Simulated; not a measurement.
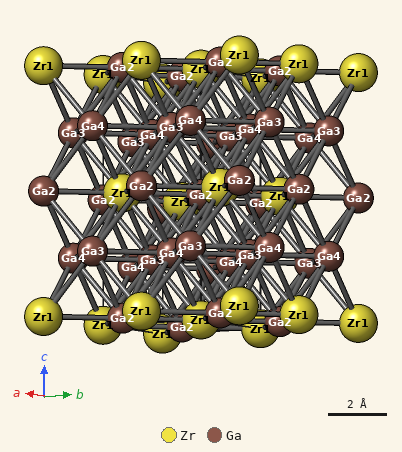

Solid ZrGa₃ (set up in I4/mmm), before the relaxation. A ball-and-stick model of the conventional cell (2 times the calculation's cell), repeated 2 × 2 × 1 with one cell outlined, seen from a free direction. Lengths and directions refer to the drawn axes.

The calculation used DFT PBE, scalar-relativistic, plane waves, PAW.

Input
```yaml
crystal:
  lattice:
    - [-1.9855, 1.9855, 4.3645]
    - [1.9855, -1.9855, 4.3645]
    - [1.9855, 1.9855, -4.3645]
  atoms:
    - { symbol: Zr, position: [0.0, 0.0, 0.0] }
    - { symbol: Ga, position: [0.5, 0.5, 0.0] }
    - { symbol: Ga, position: [0.75, 0.25, 0.5] }
    - { symbol: Ga, position: [0.25, 0.75, 0.5] }
basis:
  ecutwfc: 420
kpoints:
  mp_grid: { grid: [14, 14, 14] }
hamiltonian:
  xc: pbe
scf:
  occupations: { method: gaussian, width: 0.1 }
output:
  forces: true
  stress: true
  eigenvalues: true
relax:
  adjacent_minimum: "off"
  f_tol: 0.005
  max_steps: 80
  cell: { stress_tol: 0.05 }
```

Question: Predict the outcome.

Answer: The atoms keep their places relative to the cell (all moves are under 0.005 Å). The volume changes by +2.3 %, with a = b 3.971 → 3.917 Å (−1.4 %), c 8.729 → 9.180 Å (+5.2 %). Some distances before and after: Ga2–Ga3 2.950 → 3.017 Å, Zr1–Ga3 2.950 → 3.017 Å, Zr1–Ga2 2.808 → 2.770 Å, Ga3–Ga4 2.808 → 2.770 Å. The space group stays I4/mmm (No. 139). Over 4 accepted moves (5 points after the start) the energy falls by 24.3 meV per atom. All forces vanish by symmetry, so only the cell relaxes. The pressure goes from 2.23 to 0.00 GPa. At 1 point the geometry stayed and the basis and grid were re-selected for the new cell (energy shift of 0.1 meV per atom at most each time).

The end point in the same view:

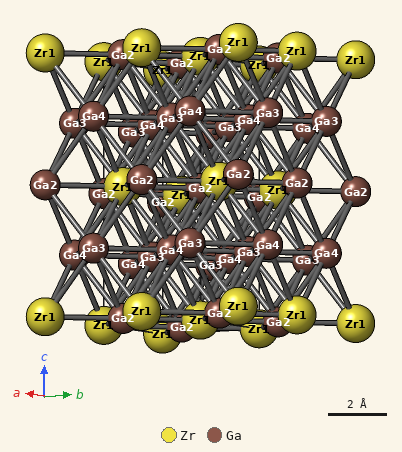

Time and hardware: a run of the PBE cell relaxation behind this (4 atoms in its input) took 2.9 min on one thread of Arm Neoverse V2, with a peak memory of 0.68 GiB. Launch command: `dft run input.yaml --threads 1 --pin off --max-ram 2560MiB --backend cpu --events-out ev --progress --plain --runs-dir out`. The host was shared with other jobs. The program was a development build.
